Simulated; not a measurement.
**Two runs on ZrO2**

System: ZrO2 (P4₂/nmc, 6 atoms in the cell).
Method of run 1: DFT PBE, scalar-relativistic, plane waves, PAW, no spin polarisation.

The structure derives from a Materials Project entry. Text and figures count atoms from 1; the logs count them from 0 in places.

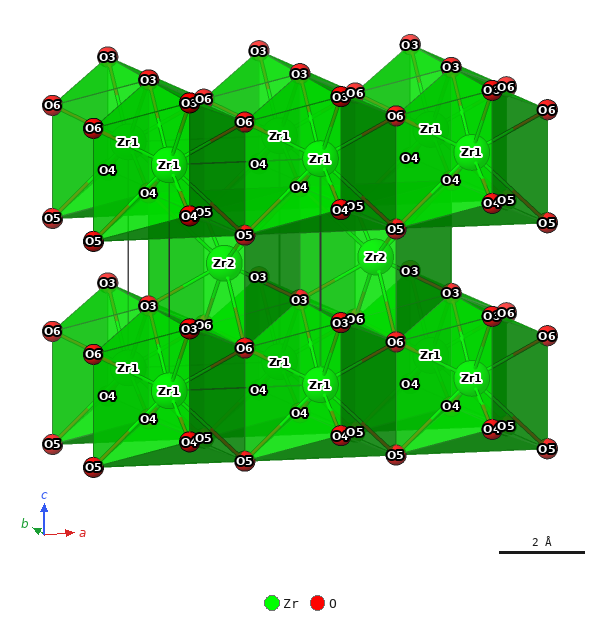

**Figure 1.** The structure as given in the input (polyhedral view of the cell of the calculation, repeated 2 × 1 × 1, seen slightly off an axis; polyhedra are completed across the faces of the cell; atoms are numbered from 1 in the order of the input).

## Input, run 1
```yaml
crystal:
  lattice:
    - [3.7296305081, 0.0, 0.0]
    - [0.0, 3.7296305081, 0.0]
    - [0.0, 0.0, 5.4409110043]
  atoms:
    - { symbol: Zr, position: [0.0, 0.0, 0.0] }
    - { symbol: Zr, position: [0.5, 0.5, 0.5] }
    - { symbol: O, position: [0.0, 0.5, 0.3249293956] }
    - { symbol: O, position: [0.0, 0.5, 0.8249293956] }
    - { symbol: O, position: [0.5, 0.0, 0.6750706044] }
    - { symbol: O, position: [0.5, 0.0, 0.1750706044] }
basis:
  ecutwfc: 420
kpoints:
  mp_grid: { grid: [6, 6, 4] }
  band_path: { path: [VBM, CBM], npoints: 2 }
hamiltonian:
  xc: pbe
scf:
  occupations: { method: gaussian, width: 0.02 }
output:
  forces: true
  stress: true
  eigenvalues: true
checkpoint:
  read: start.run
  write: ck
  compress: false
  write_wavefunctions: false
  write_every: 100000
```

Command:
```bash
dft run input.yaml --threads 1 --pin off --max-ram 2560MiB --backend cpu --events-out ev --progress --plain --runs-dir out
```

Hardware: 1 thread of Intel Xeon (Granite Rapids), 32 GiB of memory available, shared host.

## Output, shortened to warnings, some set-up lines, iterations and results (run 1)
```
Basis set: ecut = 420 eV, 1459 PW (Γ), exchange–correlation on 50×50×80 points (8 copies of the dense FFT grid, shifted against one another)
Symmetry: 16 space group operations
k-points: 30 of 144
Initial density: read from a saved state, or passed on in memory by an earlier SCF of this step, an earlier step, the calling program or the single point that the run made first
[...]
SCF iter   1: F=—  HF=-10647.578570 eV  |F-HF|=—  |Δ(HF+E_count)|=         —  Δρ=8.40e-6  dr2=2.93e-8  ethr=6.06e-9  ⟨swp⟩=3.2  Hψ=6431  notcnv=0
SCF iter   2: F=-10647.578570 eV  HF=-10647.578570 eV  |F-HF|=8.22e-9  |Δ(HF+E_count)|=   1.19e-8  Δρ=4.86e-6  dr2=9.38e-9  ethr=6.09e-11  ⟨swp⟩=5.2  Hψ=3037  notcnv=0
SCF 1 converged in 2 iterations: F = -10647.578570 eV  dr2 = 9.38e-9
NSCF: frozen V_eff on 40 k-points
NSCF: frozen V_eff on 40 k-points
NSCF: frozen V_eff on 40 k-points
NSCF: frozen V_eff on 37 k-points
NSCF: frozen V_eff on 6 k-points
NSCF: frozen V_eff on 16 k-points
NSCF: frozen V_eff on 16 k-points
NSCF: frozen V_eff on 10 k-points
NSCF: frozen V_eff on 22 k-points
NSCF: frozen V_eff on 2 k-points
NSCF: frozen V_eff on 11 k-points
NSCF: frozen V_eff on 3 k-points
SCF converged after 2 iterations
Free energy (F): -10647.578570 eV
Harris-Foulkes:  -10647.578570 eV  (|F-HF|=8.22e-9)
Internal energy: -10647.578570 eV  (E = F + TS)
E sigma→0 (E₀):  -10647.578570 eV
Fermi energy:    11.313350 eV
--- Per-component energies (eV) ---
  E_band       = -227.700403
  E_kinetic    = 1361.111926
  E_local      = -2552.782535  (includes V_loc(G=0)·N_el)
  E_nonlocal   = 342.901323
  E_hartree    = 839.853204
  E_xc         = -619.712351
  E_vxc        = -759.865546  (∫ρ·V_xc dr)
  E_paw        = -6536.672438  (= ΣΔE_a)
  E_vpaw       = -298.780401  (= ΣTr[D̂ρ^β])
  E_aug_tail   = 0.009825  (compensation charges beyond the density's cutoff)
  E_ewald      = -3482.287525
  E_smearing   = -0.000000  (= −TS)
  E_closure    = -0.000000  (closes the sum)
  Σ components = -10647.578570   (vs F -10647.578570, Δ=0.00e0)
--- Forces (eV/Å), atoms counted from 1 ---
  atom   1  Zr     0.00000000     0.00000000     0.00000000
  atom   2  Zr     0.00000000     0.00000000    -0.00000000
  atom   3  O      0.00000000     0.00000000    -0.00013192
  atom   4  O      0.00000000     0.00000000    -0.00013192
  atom   5  O      0.00000000     0.00000000     0.00013192
  atom   6  O      0.00000000     0.00000000     0.00013192
  max |Σ_I F_I| component: 4.16e-17 eV/Å
--- Stress (GPa, compression-positive) ---
      -14.703904       0.000000       0.000000
        0.000000     -14.703904       0.000000
        0.000000       0.000000      -7.476083
  P = ⅓ Tr σ = -12.2946 GPa (-122.946 kbar)
```

For run 2 the input was changed thus:
```diff
-  band_path: { path: [VBM, CBM], npoints: 2 }
+  max_iter: 60
-checkpoint:
-  read: start.run
-  write: ck
-  compress: false
-  write_wavefunctions: false
-  write_every: 100000
+magnetization:
+  spin_polarized: true
+  initial_magnetization: 40
```

What does this change do to the results?

The energy is the same within 0.01 meV per atom. With spin allowed, the absolute moment of the cell comes to 0.00 μB.

## Output, shortened to warnings, some set-up lines, iterations and results (run 2)
```
Warning: where an SCF of this run starts from atoms to list the orders of its open shells, Zr (sites 0, 1, from 0) starts with 2.00 μB on its 4d shell, in the place of the 6.67 μB that the deck gives it: its open shells can hold no more by Hund's first rule. To start from spheres of the given moment, type scf.initial_density.shell_occupations: []
Warning: where an SCF of this run starts from atoms to list the orders of its open shells, O (sites 2, 3, 4, 5, from 0) starts with 2.00 μB on its 2p shell, in the place of the 6.67 μB that the deck gives it: its open shells can hold no more by Hund's first rule. To start from spheres of the given moment, type scf.initial_density.shell_occupations: []
WARN: the starting moments were not kept: the SCF closed with an absolute magnetisation of 2.3e-6 μB, where they sum to 40 μB in size (6 sites). That is at most 0.1 of that sum. Measured as dr2_m measures the in/out step, that magnetisation stands 9.3e-13 eV from none, at or under the dr2_threshold of 1.0e-7 eV: it is no larger than a step whose dr2_m would equal this threshold. The system may …
Basis set: ecut = 420 eV, 1459 PW (Γ), exchange–correlation on 50×50×80 points (8 copies of the dense FFT grid, shifted against one another)
Symmetry: 16 space group operations
k-points: 30 of 144
Initial density: superposition of atomic densities (chi_scale 0.1, normalization cell, long waves kept (reshape's long-wave potential 0.00 eV rms))
[...]
SCF iter   1: F=—  HF=-10253.684614 eV  |F-HF|=—  |Δ(HF+E_count)|=         —  Δρ=3.67e-1 (↑2.60e-1 ↓3.67e-1)  dr2=8.04e1  dr2_m=5.45e1  M=40.000 μB ∫|m|=40.000 μB  β_m=0.30  …
SCF iter   2: F=—  HF=-10635.999323 eV  |F-HF|=—  |Δ(HF+E_count)|=         —  Δρ=2.63e-1 (↑2.06e-1 ↓2.63e-1)  dr2=4.68e0  dr2_m=3.76e1  M=0.000 μB ∫|m|=0.923 μB  β_m=0.30  …
SCF iter   3: F=—  HF=-10639.891859 eV  |F-HF|=—  |Δ(HF+E_count)|=    3.89e0  Δρ=1.83e-1 (↑1.43e-1 ↓1.83e-1)  dr2=2.88e0  dr2_m=1.81e1  M=0.000 μB ∫|m|=0.636 μB  β_m=0.65  …
SCF iter   4: F=—  HF=-10647.564402 eV  |F-HF|=—  |Δ(HF+E_count)|=    7.67e0  Δρ=1.16e-2 (↑1.16e-2 ↓7.62e-3)  dr2=1.48e-1  dr2_m=3.95e-3  M=0.000 μB ∫|m|=0.054 μB  β_m=0.74  …
SCF iter   5: F=—  HF=-10647.574578 eV  |F-HF|=—  |Δ(HF+E_count)|=   1.02e-2  Δρ=3.16e-3 (↑3.16e-3 ↓2.07e-3)  dr2=2.52e-2  dr2_m=3.07e-4  M=0.000 μB ∫|m|=0.016 μB  β_m=0.80  …
SCF iter   6: F=—  HF=-10647.576567 eV  |F-HF|=—  |Δ(HF+E_count)|=   1.99e-3  Δρ=1.22e-3 (↑6.58e-4 ↓1.22e-3)  dr2=1.76e-3  dr2_m=8.46e-5  M=0.000 μB ∫|m|=0.002 μB  β_m=0.78  …
SCF iter   7: F=—  HF=-10647.578344 eV  |F-HF|=—  |Δ(HF+E_count)|=   1.78e-3  Δρ=3.11e-4 (↑2.18e-4 ↓3.11e-4)  dr2=2.19e-4  dr2_m=2.28e-6  M=0.000 μB ∫|m|=0.001 μB  β_m=0.89  …
SCF iter   8: F=—  HF=-10647.578586 eV  |F-HF|=—  |Δ(HF+E_count)|=   2.43e-4  Δρ=4.34e-5 (↑4.34e-5 ↓4.33e-5)  dr2=6.67e-6  dr2_m=3.07e-8  M=0.000 μB ∫|m|=0.000 μB  β_m=0.94  …
SCF iter   9: F=—  HF=-10647.578570 eV  |F-HF|=—  |Δ(HF+E_count)|=   1.63e-5  Δρ=1.02e-5 (↑1.00e-5 ↓1.02e-5)  dr2=2.87e-7  dr2_m=8.17e-10  M=0.000 μB ∫|m|=0.000 μB  β_m=0.97  …
SCF iter  10: F=—  HF=-10647.578570 eV  |F-HF|=—  |Δ(HF+E_count)|=   2.35e-7  Δρ=1.56e-6 (↑1.56e-6 ↓1.19e-6)  dr2=5.19e-9  dr2_m=7.92e-11  M=0.000 μB ∫|m|=0.000 μB  β_m=0.97  …
SCF iter  11: F=-10647.578570 eV  HF=-10647.578570 eV  |F-HF|=1.82e-11  |Δ(HF+E_count)|=   3.99e-9  Δρ=3.14e-7 (↑3.14e-7 ↓1.90e-7)  dr2=1.55e-10  dr2_m=4.38e-12  M=0.000 μB …
SCF 1 converged in 11 iterations: F = -10647.578570 eV  dr2 = 1.55e-10
WARN: the starting moments were not kept: the SCF closed with an absolute magnetisation of 2.3e-6 μB, where they sum to 40 μB in size (6 sites). That is at most 0.1 of that sum. Measured as dr2_m measures the in/out step, that magnetisation stands 9.3e-13 eV from none, at or under the dr2_threshold …
SCF converged after 11 iterations
Magnetization: 0.0000 μB (24.0000 up, 24.0000 down)
Absolute magnetization: 0.0000 μB (∫|ρ↑−ρ↓|, with the PAW one-centre terms)
Spin contamination: 0.0000 ħ² per cell (⟨S²⟩ above its minimum at these occupations)
Per-site moments (μB) at R_I (Å): [(-1.1045525555331383e-7, 0.8637788609977276), (-1.1045525540020516e-7, 0.8637788609977276), (2.8273797205278435e-7, 0.8637788609977276), (2.827379721911152e-7, 0.8637788609977276), (2.827379721734062e-7, 0.8637788609977276), (2.8273797228392884e-7, …
Free energy (F): -10647.578570 eV
Harris-Foulkes:  -10647.578570 eV  (|F-HF|=1.82e-11)
Internal energy: -10647.578570 eV  (E = F + TS)
E sigma→0 (E₀):  -10647.578570 eV
Fermi energy:    11.313363 eV
--- Per-component energies (eV) ---
  E_band       = -227.699695
  E_kinetic    = 1361.111341
  E_local      = -2552.780971  (includes V_loc(G=0)·N_el)
  E_nonlocal   = 342.900954
  E_hartree    = 839.852293
  E_xc         = -619.712265
[...]
```

## The two runs side by side

| quantity | run 1 | run 2 |
| --- | --- | --- |
| outcome | converged | converged |
| free energy per atom (eV) | −1774.5964 | −1774.5964 |
| gap on the mesh (eV) | 3.75 | 3.75 |
| pressure (GPa) | −12.29 | −12.29 |
| largest force (eV/Å) | 0.000 | 0.000 |
| irreducible k-points | 30 | 30 |
| plane waves at Γ | 1459 | 1459 |
| net moment of the cell (μB) | – | 0.00 |
| absolute moment of the cell (μB) | – | 0.00 |
| wall time (shared host) | 6.1 s | 8.1 s |

For run 1: The cell is under a tension of 12.3 GPa at this level, so it is not at its equilibrium volume. For run 2: This input holds a deliberate fault: an impossible spin (`magnetization`). It hardly changed the energy here: the run converged to that of the sound run within 1 meV per atom. Warnings: some starting moments were not kept.
